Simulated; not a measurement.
## Two runs on Hf₃N₂

System: Hf₃N₂ (R-3m, 5 atoms in the cell).
Method of run A: DFT PBEsol, scalar-relativistic, plane waves, PAW, no spin polarisation.

The structure derives from a Materials Project entry. Text and figures count atoms from 1; the logs count them from 0 in places.

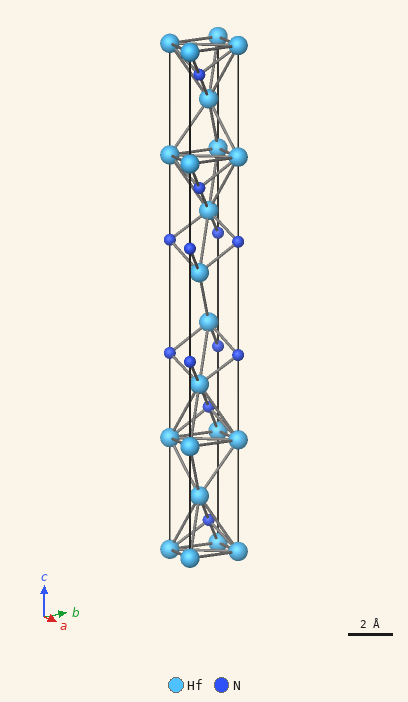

**Figure 1.** The input geometry (ball-and-stick view of the cell 3 times as large as that of the calculation, set on its symmetry axes, seen slightly off an axis). An atom can appear more than once, as a periodic image. Near neighbours in the periodic cell (some may lie outside the picture): Hf has 12 Hf at 3.12 to 3.21 Å and 3 N at 2.29 Å; Hf has 12 Hf at 3.20 to 3.21 Å and 6 N at 2.24 Å; N has 6 Hf at 2.24 to 2.29 Å.

**The input, run A**
```yaml
crystal:
  lattice:
    - [1.5994260774, 0.9234290764, 7.7548432223]
    - [-1.5994260774, 0.9234290764, 7.7548432223]
    - [0.0, -1.8468581527, 7.7548432223]
  atoms:
    - { symbol: Hf, position: [0.77941866, 0.77941866, 0.77941866] }
    - { symbol: Hf, position: [0.22058134, 0.22058134, 0.22058134] }
    - { symbol: Hf, position: [0.0, 0.0, 0.0] }
    - { symbol: "N", position: [0.61191553, 0.61191553, 0.61191553] }
    - { symbol: "N", position: [0.38808447, 0.38808447, 0.38808447] }
basis:
  ecutwfc: 420
kpoints:
  mp_grid: { grid: [12, 12, 12] }
hamiltonian:
  xc: pbesol
scf:
  occupations: { method: gaussian, width: 0.1 }
output:
  forces: true
  stress: true
  eigenvalues: true
relax:
  adjacent_minimum: "off"
  f_tol: 0.01
  max_steps: 60
  cell: { stress_tol: 0.05 }
```

Launched with:
```bash
dft run input.yaml --threads 1 --pin off --max-ram 2560MiB --backend cpu --events-out ev --progress --plain --runs-dir out
```

Hardware: 1 thread of Intel Xeon @ 2.50GHz (Skylake/Cascade Lake), 189 GiB of memory available, shared host.

**Output, shortened to warnings, some set-up lines, iterations and results (run A)**
```
Basis set: ecut = 420 eV, 1351 PW (Γ), FFT grids on a1−a3, a2−a3, a3, exchange–correlation on 48×48×108 points (8 copies of the dense FFT grid, shifted against one another)
Symmetry: 12 space group operations
k-points: 189 of 1728
Initial density: superposition of atomic densities (neutral atoms: chi_scale 0, normalization atom), corrected by the library's trained network
[...]
SCF iter   1: F=—  HF=-47558.920873 eV  |F-HF|=—  |Δ(HF+E_count)|=         —  Δρ=1.08e-2  dr2=3.69e-1  ethr=1.77e-3  ⟨swp⟩=4.6  Hψ=29344  notcnv=0  defer=62
SCF iter   2: F=—  HF=-47558.891124 eV  |F-HF|=—  |Δ(HF+E_count)|=   2.97e-2  Δρ=4.95e-3  dr2=1.25e-1  ethr=4.19e-4  ⟨swp⟩=1.2  Hψ=11572  notcnv=0  defer=142
SCF iter   3: F=—  HF=-47558.879101 eV  |F-HF|=—  |Δ(HF+E_count)|=   1.20e-2  Δρ=1.91e-3  dr2=1.90e-2  ethr=1.42e-4  ⟨swp⟩=1.7  Hψ=9799  notcnv=0  defer=142
SCF iter   4: F=—  HF=-47558.876574 eV  |F-HF|=—  |Δ(HF+E_count)|=   2.53e-3  Δρ=1.07e-3  dr2=1.57e-3  ethr=2.16e-5  ⟨swp⟩=2.0  Hψ=14989  notcnv=0  defer=142
SCF iter   5: F=—  HF=-47558.875824 eV  |F-HF|=—  |Δ(HF+E_count)|=   7.51e-4  Δρ=6.27e-4  dr2=4.12e-4  ethr=1.78e-6  ⟨swp⟩=2.0  Hψ=15088  notcnv=0  defer=142
[... 61 lines ...]
SCF iter   6: F=—  HF=-47558.887271 eV  |F-HF|=—  |Δ(HF+E_count)|=  4.07e-10  Δρ=2.49e-7  dr2=9.58e-11  ethr=4.49e-12  ⟨swp⟩=2.0  Hψ=18068  notcnv=0
SCF iter   7: F=—  HF=-47558.887271 eV  |F-HF|=—  |Δ(HF+E_count)|=  7.28e-12  Δρ=2.46e-7  dr2=3.76e-11  ethr=1.00e-12  ⟨swp⟩=6.3  Hψ=46290  notcnv=0
SCF iter   8: F=-47558.887271 eV  HF=-47558.887271 eV  |F-HF|=2.91e-11  |Δ(HF+E_count)|=  3.64e-11  Δρ=9.69e-8  dr2=5.89e-12  ethr=1.00e-12  ⟨swp⟩=5.4  Hψ=39057  notcnv=0
SCF 7 converged in 8 iterations: F = -47558.887271 eV  dr2 = 5.89e-12
relax step   7: F+E_penalty+E_count = -47558.88727058 eV  Δ(F+E_penalty+E_count) = +1.383e-3 eV  max|allowed force component| = 6.975e-4 eV/Å  Δτ_max = 0.0000 Å  P = -0.010 …
basis re-selected at this cell: Δ(F+E_penalty+E_count) = +1.383e-3 eV, ΔP = -0.024 GPa vs the last step (what re-selecting the basis moved, of the pressure what is left beyond the Pulay correction that the steps carried, after the strain that the cell walked since its last selection, with what the …
SCF converged after 8 iterations
Free energy (F): -47558.887271 eV
Harris-Foulkes:  -47558.887271 eV  (|F-HF|=2.91e-11)
Internal energy: -47558.880260 eV  (E = F + TS)
E sigma→0 (E₀):  -47558.883765 eV
Entropy (-TS):   -0.007011 eV (-1.402 meV/atom)
Fermi energy:    22.030148 eV
--- Per-component energies (eV) ---
  E_band       = 387.686522
  E_kinetic    = 1536.906813
  E_local      = -14601.826182  (includes V_loc(G=0)·N_el)
  E_nonlocal   = -3623.722837
  E_hartree    = 6905.476817
  E_xc         = -1015.470556
  E_vxc        = -954.542577  (∫ρ·V_xc dr)
  E_paw        = -20667.002834  (= ΣΔE_a)
  E_vpaw       = 4219.917602  (= ΣTr[D̂ρ^β])
  E_aug_tail   = 0.000183  (compensation charges beyond the density's cutoff)
  E_ewald      = -16097.051135
  E_core_change = 3.809472  (= ΣΔE_core)
  E_smearing   = -0.007011  (= −TS)
  E_closure    = 0.000000  (closes the sum)
  Σ components = -47558.887271   (vs F -47558.887271, Δ=0.00e0)
--- Forces (eV/Å), atoms counted from 1 ---
  atom   1  Hf     0.00000000     0.00000000     0.00069755
  atom   2  Hf    -0.00000000    -0.00000000    -0.00069755
  atom   3  Hf     0.00000000     0.00000000     0.00000000
  atom   4  N     -0.00000000    -0.00000000    -0.00027645
  atom   5  N      0.00000000     0.00000000     0.00027645
  max |Σ_I F_I| component: 1.85e-17 eV/Å
--- Stress (GPa, compression-positive) ---
       -0.002348       0.000000       0.000000
        0.000000      -0.002348      -0.000000
        0.000000      -0.000000      -0.026688
  P = ⅓ Tr σ = -0.0105 GPa (-0.105 kbar)
--- Relaxed structure (6 steps of the walk, 5 accepted, 1 SCFs on fresh bases) ---
  F+E_penalty+E_count = -47558.88727058 eV   max|allowed force component| = 6.975e-4 eV/Å   (the final SCF, on the basis selected at the relaxed cell)
  cell:  # Å, volume = 68.0707 Å³
    - [1.5966362109330512, 0.921818346196668, 7.708288314099936]
    - [-1.5966362109330512, 0.921818346196668, 7.708288314099936]
    - [8.565572441371974e-34, -1.843636692343636, 7.70828831410588]
  atoms:
[...]
```

Run B used a changed input.

**The two runs side by side**

| quantity | run A | run B |
| --- | --- | --- |
| outcome | converged | converged |
| free energy per atom (eV) | −9511.7775 | −9437.2903 |
| energy per atom, smearing taken to zero (eV) | −9511.7768 | −9437.2895 |
| gap on the mesh (eV) | 0.00 | 0.00 |
| pressure (GPa) | −0.01 | 0.00 |
| volume per atom (Å³) | 13.61 | 13.29 |
| largest force (eV/Å) | 0.001 | 0.001 |
| SCF iterations | 57 | 68 |
| irreducible k-points | 189 | 189 |
| wall time (shared host) | 10 min | 12 min |

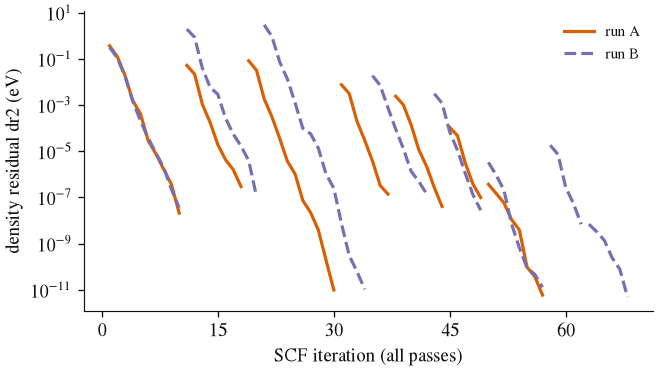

**Figure 2.** Convergence of the two runs: density residual dr2 against the SCF iteration. A break in a curve parts two SCF passes. Run A takes 57 iterations in all, and run B takes 68.

What was changed in the input?

The change (lines with − go, lines with + come):
```diff
-  xc: pbesol
+  xc: lda
```

The total energies belong to different methods, so their difference says nothing on which is more stable or more accurate. The volume per atom goes from 13.61 to 13.29 Å³. The functional changes from PBEsol to LDA. The SCF takes 68 iterations over all geometry steps against 57.

**Output, shortened to warnings, some set-up lines, iterations and results (run B)**
```
Basis set: ecut = 420 eV, 1351 PW (Γ), FFT grids on a1−a3, a2−a3, a3
Symmetry: 12 space group operations
k-points: 189 of 1728
Initial density: superposition of atomic densities (neutral atoms: chi_scale 0, normalization atom), corrected by the library's trained network
[...]
SCF iter   1: F=—  HF=-47186.424057 eV  |F-HF|=—  |Δ(HF+E_count)|=         —  Δρ=1.00e-2  dr2=3.16e-1  ethr=1.77e-3  ⟨swp⟩=4.7  Hψ=29346  notcnv=0  defer=54
SCF iter   2: F=—  HF=-47186.399292 eV  |F-HF|=—  |Δ(HF+E_count)|=   2.48e-2  Δρ=5.30e-3  dr2=1.09e-1  ethr=3.59e-4  ⟨swp⟩=1.0  Hψ=11542  notcnv=0  defer=114
SCF iter   3: F=—  HF=-47186.390604 eV  |F-HF|=—  |Δ(HF+E_count)|=   8.69e-3  Δρ=2.27e-3  dr2=1.73e-2  ethr=1.24e-4  ⟨swp⟩=2.0  Hψ=13434  notcnv=0  defer=114
SCF iter   4: F=—  HF=-47186.385226 eV  |F-HF|=—  |Δ(HF+E_count)|=   5.38e-3  Δρ=8.90e-4  dr2=1.46e-3  ethr=1.97e-5  ⟨swp⟩=2.0  Hψ=13681  notcnv=0  defer=114
SCF iter   5: F=—  HF=-47186.385070 eV  |F-HF|=—  |Δ(HF+E_count)|=   1.56e-4  Δρ=4.89e-4  dr2=2.09e-4  ethr=1.66e-6  ⟨swp⟩=2.1  Hψ=17484  notcnv=0  defer=114
[... 74 lines ...]
SCF iter   4: F=—  HF=-47186.451507 eV  |F-HF|=—  |Δ(HF+E_count)|=  2.18e-10  Δρ=4.07e-7  dr2=2.44e-10  ethr=1.57e-12  ⟨swp⟩=2.0  Hψ=18333  notcnv=0
SCF iter   5: F=—  HF=-47186.451507 eV  |F-HF|=—  |Δ(HF+E_count)|=  1.02e-10  Δρ=2.40e-7  dr2=7.78e-11  ethr=1.00e-12  ⟨swp⟩=2.0  Hψ=13998  notcnv=0
SCF iter   6: F=-47186.451507 eV  HF=-47186.451507 eV  |F-HF|=7.28e-12  |Δ(HF+E_count)|=  7.28e-12  Δρ=7.99e-8  dr2=4.83e-12  ethr=1.00e-12  ⟨swp⟩=5.3  Hψ=38934  notcnv=0
SCF 8 converged in 6 iterations: F = -47186.451507 eV  dr2 = 4.83e-12
relax step   8: F+E_penalty+E_count = -47186.45150694 eV  Δ(F+E_penalty+E_count) = +6.528e-5 eV  max|allowed force component| = 7.301e-4 eV/Å  Δτ_max = 0.0000 Å  P = +0.001 …
basis re-selected at this cell: Δ(F+E_penalty+E_count) = +6.528e-5 eV, ΔP = -0.001 GPa vs the last step (what re-selecting the basis moved, of the pressure what is left beyond the Pulay correction that the steps carried, after the strain that the cell walked since its last selection, with what the …
SCF converged after 6 iterations
Free energy (F): -47186.451507 eV
Harris-Foulkes:  -47186.451507 eV  (|F-HF|=7.28e-12)
Internal energy: -47186.443432 eV  (E = F + TS)
E sigma→0 (E₀):  -47186.447470 eV
Entropy (-TS):   -0.008075 eV (-1.615 meV/atom)
Fermi energy:    22.392171 eV
--- Per-component energies (eV) ---
  E_band       = 421.398050
  E_kinetic    = 1542.587340
  E_local      = -14432.426358  (includes V_loc(G=0)·N_el)
  E_nonlocal   = -3602.859659
  E_hartree    = 6835.954656
  E_xc         = -1016.350450
  E_vxc        = -958.069550  (∫ρ·V_xc dr)
  E_paw        = -20295.149437  (= ΣΔE_a)
  E_vpaw       = 4200.256855  (= ΣTr[D̂ρ^β])
  E_aug_tail   = 0.000181  (compensation charges beyond the density's cutoff)
  E_ewald      = -16225.731520
  E_core_change = 7.531816  (= ΣΔE_core)
  E_smearing   = -0.008075  (= −TS)
  E_closure    = -0.000000  (closes the sum)
  Σ components = -47186.451507   (vs F -47186.451507, Δ=0.00e0)
--- Forces (eV/Å), atoms counted from 1 ---
  atom   1  Hf     0.00000000    -0.00000000    -0.00073013
  atom   2  Hf     0.00000000     0.00000000     0.00073013
  atom   3  Hf     0.00000000     0.00000000    -0.00000000
  atom   4  N      0.00000000     0.00000000     0.00051704
  atom   5  N      0.00000000    -0.00000000    -0.00051704
  max |Σ_I F_I| component: 2.89e-18 eV/Å
--- Stress (GPa, compression-positive) ---
       -0.000497       0.000000      -0.000000
        0.000000      -0.000497       0.000000
       -0.000000       0.000000       0.005094
  P = ⅓ Tr σ = 0.0014 GPa (0.014 kbar)
--- Relaxed structure (6 steps of the walk, 5 accepted, 2 SCFs on fresh bases) ---
  F+E_penalty+E_count = -47186.45150694 eV   max|allowed force component| = 7.301e-4 eV/Å   (the final SCF, on the basis selected at the relaxed cell)
  cell:  # Å, volume = 66.4520 Å³
    - [1.584301805797054, 0.9146970740709649, 7.642612996073328]
    - [-1.584301805797054, 0.9146970740709649, 7.642612996073328]
    - [-4.1788018348448735e-33, -1.829394148092653, 7.642612996079224]
  atoms:
[...]
```

For both runs: Spin–orbit coupling is left out, which matters for Hf.
